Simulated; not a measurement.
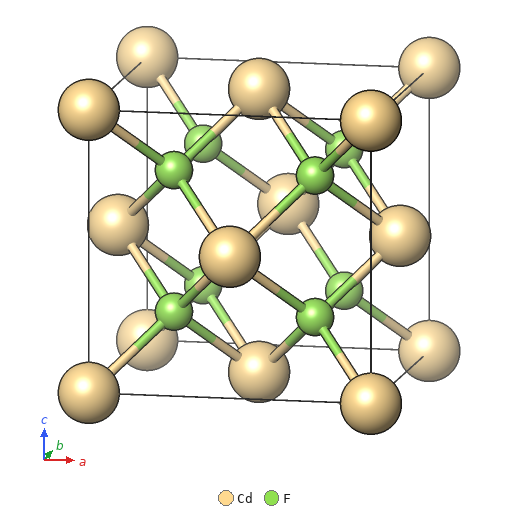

Drawn in the ball-and-stick manner and seen slightly off an axis. One conventional unit cell is outlined, and atoms on its boundary appear in each equivalent place. Cell: a = 5.48 Å, b = 5.48 Å, c = 5.48 Å, α = 90.00°, β = 90.00°, γ = 90.00°.

The cell started as a structure as deposited in the Crystallography Open Database, scaled to 100.4 % of the listed volume. The geometry is the end of a relaxation with DFT, PAW plane waves, PBE.

> In words:

It has the composition CdF2. The structure has Fm-3m (No. 225) symmetry and a face-centred cubic lattice. Its structure type: fluorite (CaF₂ type). Counting shared atoms by their share gives 4 Cd, 8 F, or 12 atoms. Cd sits among eight F in a cubic arrangement at about 2.4 Å. F is coordinated by four Cd in a tetrahedral arrangement at about 2.4 Å. The bonds build a three-dimensional framework.

Method used: unnamed code, DFT, PAW plane waves, PBE. It ran with plane waves up to 420 eV, k-points about 0.25 Å⁻¹ apart, Gaussian smearing of 0.023 eV, no spin polarisation.

> What does the calculation say: metal or gapped?

A semiconductor at this level, with a gap of 2.92 eV on the k-mesh.

> What does a Bader analysis give?

Cd +1.48 e; F -0.74 e.

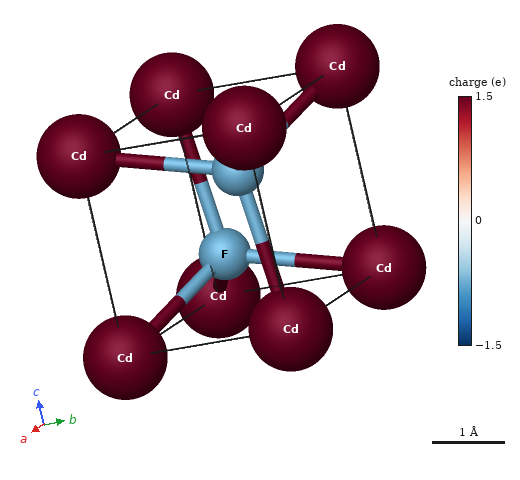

The atoms coloured by those charges. The run's cell of 3 atoms is drawn, so axes and origin can differ from the first picture.

> Can this geometry be taken as optimised?

Yes. All forces vanish to within 0.01 eV/Å. The pressure is 0.0 GPa, close to zero.

The run behind this (3 atoms in its input) took 12 s (wall time) on 2 threads (processor not recorded). The command was `dft run input.yaml --threads 2 --pin off --max-ram 3584MiB --backend cpu --events-out ev --progress --plain --runs-dir out`. The program was a development build.
